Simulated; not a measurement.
Consider this structure.

```yaml
crystal:
  lattice:
    - [-1.95223, -3.38135, 0.00000]
    - [1.95223, -3.38135, 0.00000]
    - [0.00000, 0.00000, 17.40157]
  atoms:
    - { symbol: Si, position: [0.33333, 0.33333, 0.19866] }
    - { symbol: Si, position: [0.33333, 0.33333, 0.56936] }
    - { symbol: Si, position: [0.66667, 0.66667, 0.75471] }
    - { symbol: Si, position: [0.66667, 0.66667, 0.38401] }
    - { symbol: Ge, position: [0.33333, 0.33333, 0.80134] }
    - { symbol: Ge, position: [0.33333, 0.33333, 0.43064] }
    - { symbol: Ge, position: [0.66667, 0.66667, 0.61599] }
    - { symbol: Ge, position: [0.66667, 0.66667, 0.24529] }
```

Question: Describe what this structure looks like.

Answer: The stoichiometry is SiGe. It has 8 atoms to the cell (4 Si, 4 Ge). The numbers of neighbours within bonding distance are Si 3 to 4 (mean 3.8) and Ge 3 to 4 (mean 3.8). The contacts within bonding distance build SiGe layers parallel to (001).

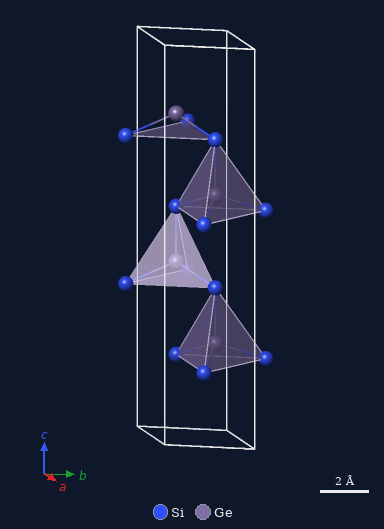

Drawn in the polyhedral manner and seen slightly off an axis. The frame is the simulation cell; atoms at its boundary are shown with their periodic copies. A few atoms beyond the faces are included. Colours: silicon blue, germanium purple.

It goes back to a structure listed in the Materials Project. The crystal was then opened or pressed together across a cut. It was run through an electronic-structure code as a DFT input.

Cost: the LDA single point behind this (8 atoms in its input) needed 8.8 s of wall time on 2 threads of Intel Xeon 6975P-C (Granite Rapids), with a peak memory of 0.63 GiB. Command: `dft run input.yaml --threads 2 --pin off --max-ram 5120MiB --backend cpu --events-out ev --progress --plain --runs-dir out`. The host was shared, so the time is rough. The program was a development build.
